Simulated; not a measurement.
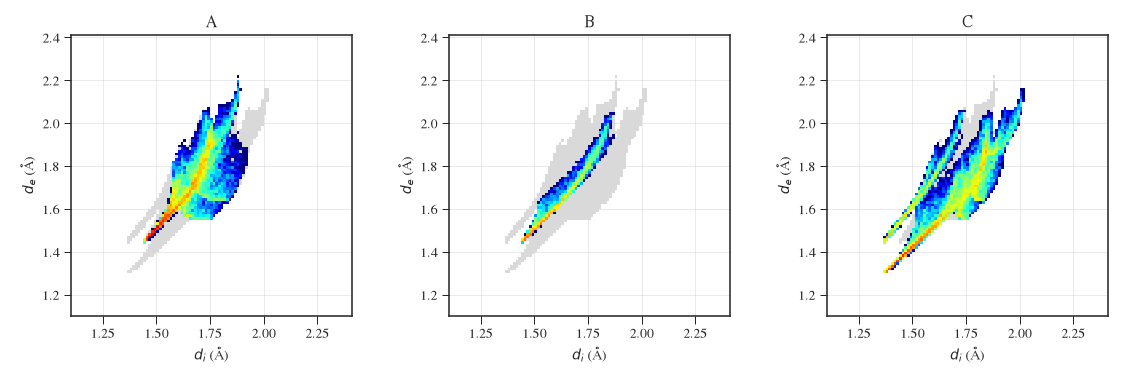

Fingerprint plots of the Hirshfeld surface computed for the OF molecule in OF₃ (Pm), each panel colouring one kind of contact over the whole plot in grey. The kinds are F···F, F···O, O···O, in shuffled order.

The surface is where the fragment's share of the procrystal density (the sum of the densities of spherically averaged neutral Hartree-Fock atoms) equals one half. d_i and d_e are the distances from the surface to the nearest nucleus inside and outside.

Origin of the cell: the geometry relaxed with the program, DFT PBE+D3(BJ), scalar-relativistic, plane waves, PAW.

```cif
data_structure
_symmetry_space_group_name_H-M 'P 1'
_symmetry_Int_Tables_number 1
_cell_length_a 3.7582
_cell_length_b 2.8961
_cell_length_c 5.8510
_cell_angle_alpha 90.000
_cell_angle_beta 100.800
_cell_angle_gamma 90.000
_cell_volume 62.56
loop_
_atom_site_label
_atom_site_type_symbol
_atom_site_fract_x
_atom_site_fract_y
_atom_site_fract_z
_atom_site_occupancy
F1 F 0.56216 0.50000 0.40414 1
O1 O 0.14691 0.00000 0.92542 1
F2 F 0.38768 0.50000 0.60113 1
F3 F 0.90326 0.00000 0.06931 1
```

**Which panel shows which contact, and what share of the surface does each take?**

A: F···F, 41 % of the area, smallest d_i + d_e about 2.9 Å. B: O···O, 12 % of the area, smallest d_i + d_e about 2.9 Å. C: F···O, 47 % of the area, smallest d_i + d_e about 2.7 Å.

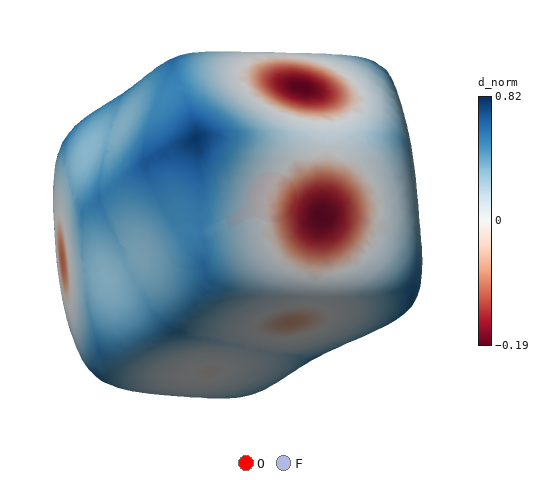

Hirshfeld surface computed for the OF molecule in OF3 in space group Pm, coloured by d_norm.

Time and hardware: the PBE+D3(BJ) cell relaxation behind this (4 atoms in its input) took 12 min of wall time on one thread of Intel Xeon 6975P-C (Granite Rapids), with a peak memory of 1 GiB. Command: `dft run input.yaml --threads 1 --pin off --max-ram 2560MiB --backend cpu --events-out ev --progress --plain --runs-dir out`. The host was shared, so the time is rough. The program was a development build.
